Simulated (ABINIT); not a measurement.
ZrSe2: single-point calculation

- system: ZrSe2 (P-1, 3 atoms in the cell)
- method: Kohn-Sham DFT of a periodic cell, PBE, JTH PAW PBE v2.0, no spin polarisation (ABINIT 10.8.3)

The structure derives from an entry of the Crystallography Open Database. The geometry was changed: shear strain of 1 %.

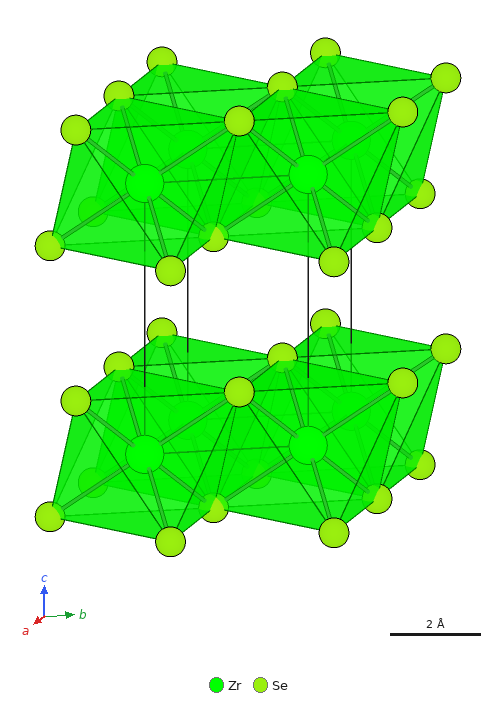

Fig. 1: The structure as given in the input (polyhedral view of the cell of the calculation, seen at an oblique angle; polyhedra are completed across the faces of the cell). An atom can appear more than once, as a periodic image.

**Input**
```
pp_dirpath "./"
pseudos "Zr.GGA_PBE-JTH.xml, Se.GGA_PBE-JTH.xml"

acell 3.7980474747 3.781566098 6.192 Angstrom
rprim
     0.9999875002     0.0049999375     0.0000000000
    -0.4978239515     0.8672781061     0.0000000000
     0.0000000000     0.0000000000     1.0000000000
ntypat 2
znucl 40 34
natom 3
typat 1 2 2
xred
     0.0000000000     0.0000000000     0.0000000000
     0.6666666667     0.3333333333     0.7500000000
     0.3333333333     0.6666666667     0.2500000000
chkprim 0
chksymtnons 0
tolsym 1.0e-6

ecut 17.0
pawecutdg 34.0
pawxcdev 0

kptopt 1
ngkpt 8 8 5
nshiftk 1
shiftk 0.0 0.0 0.0

ixc 11

nband 16
occopt 3
tsmear 0.05 eV

nstep 100
tolvrs 1.0e-9

iomode 3
prtwf 0
prtden 0
prteig 0
prtebands 0
enunit 2
```

Hardware: 1 thread of Arm Neoverse V2, 24 GiB of memory available, shared host.

Launch command:
```bash
abinit run.abi > log 2>&1
```

**Output**
```
.Version 10.8.3 of ABINIT
 Symmetries : space group P-1 (#  2); Bravais aP (primitive triclinic)
================================================================================
 Values of the parameters that define the memory need of the present run
     intxc =       0    ionmov =       0      iscf =      17    lmnmax =      18
     lnmax =       6     mgfft =      45  mpssoang =       3    mqgrid =    3072
     natom =       3  nloc_mem =       2    nspden =       1   nspinor =       1
    nsppol =       1      nsym =       2    n1xccc =       1    ntypat =       2
    occopt =       3   xclevel =       2
       mpw =        1774          nfft =       40500          nkpt =         162
 PAW method is used; the additional fine FFT grid is defined by:
   mgfftf=        64    nfftf =    102400
================================================================================
================================================================================

--------------------------------------------------------------------------------
------------- Echo of variables that govern the present computation ------------
--------------------------------------------------------------------------------
 -outvars: echo values of preprocessed input variables --------
            acell      7.1772695404E+00  7.1461242522E+00  1.1701184172E+01 Bohr
              amu      9.12240000E+01  7.89600000E+01
          chkprim           0
      chksymtnons           0
             ecut      1.70000000E+01 Hartree
           enunit           2
                       outvar_i_n : Printing only first  50 k-points.
              ixc          11
                       outvar_i_n : Printing only first  50 k-points.
         kptrlatt        8    0    0      0    8    0      0    0    5
          kptrlen      5.71689940E+01
            natom           3
            nband          16
            ngfft          30      30      45
          ngfftdg          40      40      64
             nkpt         162
            nstep         100
             nsym           2
           ntypat           2
                       prtocc : prtvol=0, do not print more k-points.
           occopt           3
        pawecutdg      3.40000000E+01 Hartree
         pawxcdev           0
           prtden           0
        prtebands           0
           prteig           0
            prtwf           0
            rprim      9.9998750020E-01  4.9999375000E-03  0.0000000000E+00
                      -4.9782395150E-01  8.6727810610E-01  0.0000000000E+00
                       0.0000000000E+00  0.0000000000E+00  1.0000000000E+00
          spgroup           2
           tolsym      1.00000000E-06
           tolvrs      1.00000000E-09
           tsmear      1.83746611E-03 Hartree
            typat      1  2  2
           useylm           1
                       outvars : Printing only first  50 k-points.
           xangst      0.0000000000E+00  0.0000000000E+00  0.0000000000E+00
                       1.9044819408E+00  1.1058831611E+00  4.6440000000E+00
                       1.0963881256E-02  2.1927763225E+00  1.5480000000E+00
            xcart      0.0000000000E+00  0.0000000000E+00  0.0000000000E+00
                       3.5989492799E+00  2.0898163017E+00  8.7758881287E+00
                       2.0718732851E-02  4.1437467049E+00  2.9252960429E+00
             xred      0.0000000000E+00  0.0000000000E+00  0.0000000000E+00
                       6.6666666670E-01  3.3333333330E-01  7.5000000000E-01
                       3.3333333330E-01  6.6666666670E-01  2.5000000000E-01
            znucl       40.00000   34.00000

================================================================================

 chkinp: Checking input parameters for consistency.

================================================================================
== DATASET  1 ==================================================================

--- !DatasetInfo
iteration_state: {dtset: 1, }
dimensions: {natom: 3, nkpt: 162, mband: 16, nsppol: 1, nspinor: 1, nspden: 1, mpw: 1774, }
cutoff_energies: {ecut:  17.0, pawecutdg:  34.0, }
electrons: {nelect:   2.40000000E+01, charge:   0.00000000E+00, occopt:   3.00000000E+00, tsmear:   1.83746611E-03, }
meta: {optdriver: 0, ionmov: 0, optcell: 0, iscf: 17, paral_kgb: 0, }
...

 Exchange-correlation functional for the present dataset will be:
  GGA: Perdew-Burke-Ernzerhof functional - ixc=11
  J.P.Perdew, K.Burke, M.Ernzerhof, PRL 77, 3865 (1996)

 Real(R)+Recip(G) space primitive vectors, cartesian coordinates (Bohr,Bohr^-1):
 R(1)=  7.1771798  0.0358859  0.0000000  G(1)=  0.1389318  0.0797478  0.0000000
 R(2)= -3.5575118  6.1976771  0.0000000  G(2)= -0.0008044  0.1608890  0.0000000
 R(3)=  0.0000000  0.0000000 11.7011842  G(3)=  0.0000000  0.0000000  0.0854614
 Unit cell volume ucvol=  5.2198406E+02 bohr^3
 Angles (23,13,12)=  9.00000000E+01  9.00000000E+01  1.19569661E+02 degrees

 Coarse grid specifications (used for wave-functions):

 getcut: wavevector=  0.0000  0.0000  0.0000  ngfft=  30  30  45
         ecut(hartree)=     17.000   => boxcut(ratio)=   2.02597

 Fine grid specifications (used for densities):

 getcut: wavevector=  0.0000  0.0000  0.0000  ngfft=  40  40  64
         ecut(hartree)=     34.000   => boxcut(ratio)=   2.08375

--- Pseudopotential description ------------------------------------------------
- pspini: atom type   1  psp file is ./Zr.GGA_PBE-JTH.xml
 Pseudopotential format is: paw10
 basis_size (lnmax)=  6 (lmn_size= 18), orbitals=   0   0   1   1   2   2
 Spheres core radius: rc_sph= 2.22030268
 Shapefunction is BESSEL type: shapef(r,l)=aa(1,l)*jl(q(1,l)*r)+aa(2,l)*jl(q(2,l)*r)
 Radius for shape functions =  2.22030268
 Compensation charge density is not taken into account in XC energy/potential

- pspini: atom type   2  psp file is ./Se.GGA_PBE-JTH.xml
 Pseudopotential format is: paw10
 basis_size (lnmax)=  4 (lmn_size=  8), orbitals=   0   0   1   1
 Spheres core radius: rc_sph= 2.21132333
 Shapefunction is BESSEL type: shapef(r,l)=aa(1,l)*jl(q(1,l)*r)+aa(2,l)*jl(q(2,l)*r)
 Radius for shape functions =  2.00656599
 Compensation charge density is not taken into account in XC energy/potential

   1.87172840E+03                                ecore*ucvol(ha*bohr**3)
--------------------------------------------------------------------------------

================================================================================

--- !BeginCycle
iteration_state: {dtset: 1, }
solver: {iscf: 17, nstep: 100, nline: 4, wfoptalg: 10, }
tolerances: {tolvrs: 1.00E-09, }
...

     iter   Etot(hartree)      deltaE(h)  residm     nres2
 ETOT  1  -66.742348014155    -6.674E+01 3.312E-01 9.222E+00
 ETOT  2  -66.817804388646    -7.546E-02 1.534E-02 1.774E+00
 ETOT  3  -66.815852913942     1.951E-03 3.913E-03 3.548E-01
 ETOT  4  -66.816032471084    -1.796E-04 1.946E-03 1.208E-02
 ETOT  5  -66.815980719126     5.175E-05 1.844E-03 1.863E-03
 ETOT  6  -66.815982606696    -1.888E-06 1.383E-03 1.416E-04
 ETOT  7  -66.815983540227    -9.335E-07 1.354E-03 4.139E-05
 ETOT  8  -66.815984490683    -9.505E-07 1.146E-03 6.574E-06
 ETOT  9  -66.815984555117    -6.443E-08 5.952E-04 7.227E-07
 ETOT 10  -66.815984556907    -1.790E-09 7.344E-04 3.526E-08
 ETOT 11  -66.815984558222    -1.315E-09 3.177E-04 1.416E-08
 ETOT 12  -66.815984558270    -4.833E-11 3.187E-04 8.941E-10

 At SCF step   12       nres2   =  8.94E-10 < tolvrs=  1.00E-09 =>converged.

 Cartesian components of stress tensor (hartree/bohr^3)
  sigma(1 1)= -4.51015333E-05  sigma(3 2)=  1.37432690E-07
  sigma(2 2)= -4.51816993E-05  sigma(3 1)= -7.93300731E-06
  sigma(3 3)= -1.04747720E-04  sigma(2 1)=  1.66843321E-05

--- !ResultsGS
iteration_state: {dtset: 1, }
comment   : Summary of ground state results
lattice_vectors:
- [  7.1771798,   0.0358859,   0.0000000, ]
- [ -3.5575118,   6.1976771,   0.0000000, ]
- [  0.0000000,   0.0000000,  11.7011842, ]
lattice_lengths: [   7.17727,    7.14612,   11.70118, ]
lattice_angles: [ 90.000,  90.000, 119.570, ] # degrees, (23, 13, 12)
lattice_volume:   5.2198406E+02
convergence: {deltae: -4.833E-11, res2:  8.941E-10, residm:  3.187E-04, diffor: null, }
etotal    :  -6.68159846E+01
entropy   :   0.00000000E+00
fermie    :   1.21690187E-01
cartesian_stress_tensor: # hartree/bohr^3
- [ -4.51015333E-05,   1.66843321E-05,  -7.93300731E-06, ]
- [  1.66843321E-05,  -4.51816993E-05,   1.37432690E-07, ]
- [ -7.93300731E-06,   1.37432690E-07,  -1.04747720E-04, ]
pressure_GPa:   1.9127E+00
xred      :
- [  0.0000E+00,   0.0000E+00,   0.0000E+00, Zr]
- [  6.6667E-01,   3.3333E-01,   7.5000E-01, Se]
- [  3.3333E-01,   6.6667E-01,   2.5000E-01, Se]
cartesian_forces: # hartree/bohr
- [ -0.00000000E+00,  -0.00000000E+00,  -0.00000000E+00, ]
- [ -6.80297234E-04,   1.28110235E-05,  -5.43917411E-03, ]
- [  6.80297234E-04,  -1.28110235E-05,   5.43917411E-03, ]
force_length_stats: {min:   0.00000000E+00, max:   5.48156761E-03, mean:   3.65437841E-03, }
...

 Integrated electronic density in atomic spheres:
 ------------------------------------------------
 Atom  Sphere_radius  Integrated_density
    1        2.22030          8.92391838
    2        2.21132          4.00696872
    3        2.21132          4.00696872

================================================================================

 ----iterations are completed or convergence reached----

 Mean square residual over all n,k,spin=   40.671E-08; max=  31.868E-05
 reduced coordinates (array xred) for    3 atoms
       0.000000000000      0.000000000000      0.000000000000
       0.666666666700      0.333333333300      0.750000000000
       0.333333333300      0.666666666700      0.250000000000
 rms dE/dt=  3.0114E-02; max dE/dt=  6.3645E-02; dE/dt below (all hartree)
    1       0.000000000000      0.000000000000      0.000000000000
    2       0.004882155846     -0.002499564032      0.063644778033
    3      -0.004882155846      0.002499564032     -0.063644778033

 cartesian coordinates (angstrom) at end:
    1      0.00000000000000     0.00000000000000     0.00000000000000
    2      1.90448194084520     1.10588316107680     4.64400000000000
    3      0.01096388125618     2.19277632248414     1.54800000000000

 cartesian forces (hartree/bohr) at end:
    1     -0.00000000000000    -0.00000000000000    -0.00000000000000
    2     -0.00068029723360     0.00001281102348    -0.00543917411259
    3      0.00068029723360    -0.00001281102348     0.00543917411259
 frms,max,avg= 2.5840358E-03 5.4391741E-03   0.000E+00  0.000E+00  0.000E+00 h/b

 cartesian forces (eV/Angstrom) at end:
    1     -0.00000000000000    -0.00000000000000    -0.00000000000000
    2     -0.03498229027404     0.00065876931429    -0.27969357842295
    3      0.03498229027404    -0.00065876931429     0.27969357842295
 frms,max,avg= 1.3287646E-01 2.7969358E-01   0.000E+00  0.000E+00  0.000E+00 e/A
 length scales=  7.177269540379  7.146124252238 11.701184171621 bohr
              =  3.798047474700  3.781566098000  6.192000000000 angstroms
 Fermi (or HOMO) energy (hartree) =   0.12169   Average Vxc (hartree)=  -0.35555
 Eigenvalues (hartree) for nkpt= 162  k points:
 kpt#   1, nband= 16, wtk=  0.00313, kpt=  0.0000  0.0000  0.0000 (reduced coord)
  -1.70386   -0.89707   -0.89308   -0.89293   -0.37065   -0.32454   -0.05714    0.01358
   0.01548    0.11171    0.11365    0.11460    0.15268    0.15470    0.17312    0.27429
      occupation numbers for kpt#   1
   2.00000    2.00000    2.00000    2.00000    2.00000    2.00000    2.00000    2.00000
   2.00000    1.99130    1.97511    1.95878    0.00000    0.00000    0.00000    0.00000
 prteigrs : prtvol=0 or 1, do not print more k-points.

 Fermi (or HOMO) energy (eV) =   3.31136   Average Vxc (eV)=  -9.67492
 Eigenvalues (   eV  ) for nkpt= 162  k points:
 kpt#   1, nband= 16, wtk=  0.00313, kpt=  0.0000  0.0000  0.0000 (reduced coord)
 -46.36438  -24.41047  -24.30186  -24.29783  -10.08583   -8.83106   -1.55477    0.36940
   0.42110    3.03970    3.09267    3.11831    4.15453    4.20966    4.71076    7.46377
 prteigrs : prtvol=0 or 1, do not print more k-points.

--- !EnergyTerms
iteration_state     : {dtset: 1, }
comment             : Components of total free energy in Hartree
kinetic             :  1.88981168341255E+01
hartree             :  1.72002942457143E+01
xc                  : -1.94141626047985E+01
Ewald energy        : -4.65198837285275E+01
psp_core            :  3.58579606017463E+00
local_psp           : -5.83111805316818E+01
PAW spherical_terms :  1.77450534139735E+01
internal            : -6.68159663110200E+01
'-kT*entropy'       : -1.39189595805839E-05
total_energy        : -6.68159802299795E+01
total_energy_eV     : -1.81815544544180E+03
...

--- !EnergyTermsDC
iteration_state     : {dtset: 1, }
comment             : '"Double-counting" decomposition of free energy'
band_energy         : -9.86158787350475E+00
Ewald energy        : -4.65198837285275E+01
psp_core            :  3.58579606017463E+00
xc_dc               : -2.17575613445707E+01
PAW spherical_terms :  7.73726624711778E+00
internal            : -6.68159706393105E+01
'-kT*entropy'       : -1.39189595805839E-05
total_energy_dc     : -6.68159845582701E+01
total_energy_dc_eV  : -1.81815556322059E+03
...

--- !EnergyTermsWithPAWCore
iteration_state     : {dtset: 1, }
comment             : 'Components of total free energy, including PAW core contributions'
Total energy        : -8.45913191710063E+03
Total energy DC     : -8.45913192142892E+03
Total energy (eV)   : -2.30184705901931E+05
Total energy DC (eV): -2.30184706019710E+05
...

 Cartesian components of stress tensor (hartree/bohr^3)
  sigma(1 1)= -4.51015333E-05  sigma(3 2)=  1.37432690E-07
  sigma(2 2)= -4.51816993E-05  sigma(3 1)= -7.93300731E-06
  sigma(3 3)= -1.04747720E-04  sigma(2 1)=  1.66843321E-05

-Cartesian components of stress tensor (GPa)         [Pressure=  1.9127E+00 GPa]
- sigma(1 1)= -1.32693292E+00  sigma(3 2)=  4.04340934E-03
- sigma(2 2)= -1.32929149E+00  sigma(3 1)= -2.33397133E-01
- sigma(3 3)= -3.08178433E+00  sigma(2 1)=  4.90869997E-01

== END DATASET(S) ==============================================================
================================================================================

 -outvars: echo values of variables after computation  --------
            acell      7.1772695404E+00  7.1461242522E+00  1.1701184172E+01 Bohr
           etotal     -6.6815984558E+01
            fcart     -0.0000000000E+00 -0.0000000000E+00 -0.0000000000E+00
                      -6.8029723360E-04  1.2811023480E-05 -5.4391741126E-03
                       6.8029723360E-04 -1.2811023480E-05  5.4391741126E-03
            rprim      9.9998750020E-01  4.9999375000E-03  0.0000000000E+00
                      -4.9782395150E-01  8.6727810610E-01  0.0000000000E+00
                       0.0000000000E+00  0.0000000000E+00  1.0000000000E+00
           strten     -4.5101533259E-05 -4.5181699261E-05 -1.0474772028E-04
                       1.3743268996E-07 -7.9330073070E-06  1.6684332089E-05
           xangst      0.0000000000E+00  0.0000000000E+00  0.0000000000E+00
                       1.9044819408E+00  1.1058831611E+00  4.6440000000E+00
                       1.0963881256E-02  2.1927763225E+00  1.5480000000E+00
             xred      0.0000000000E+00  0.0000000000E+00  0.0000000000E+00
                       6.6666666670E-01  3.3333333330E-01  7.5000000000E-01
                       3.3333333330E-01  6.6666666670E-01  2.5000000000E-01
 Calculation completed.
```

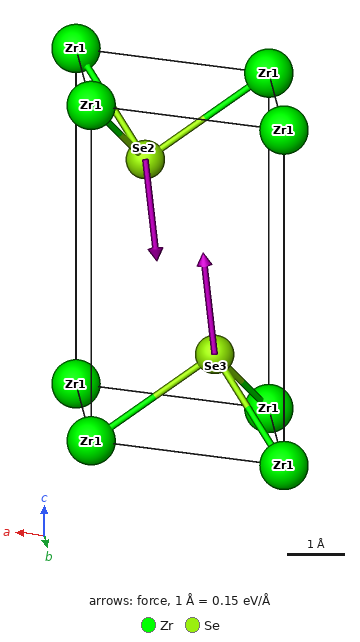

Fig. 2: Forces on the atoms as pink arrows (ball-and-stick view of the cell of the calculation, seen at an oblique angle; atoms are numbered from 1 in the order of the input). The largest act on Se2, Se3 (0.28 eV/Å). The geometry is not a stationary point of this energy.

**Summary**

| quantity | value |
| --- | --- |
| outcome | converged |
| space group (tolerance 0.01 Å) | P-1 (2) |
| electrons treated | 24 |
| free energy | −1818.1556 eV |
| Fermi energy | 3.311 eV |
| gap on the k-point mesh | 0.41 eV |
| pressure | 1.91 GPa |
| largest force (length of the vector) | 0.282 eV/Å |
| wall time | 2.5 min |
| peak memory | 0.25 GiB |
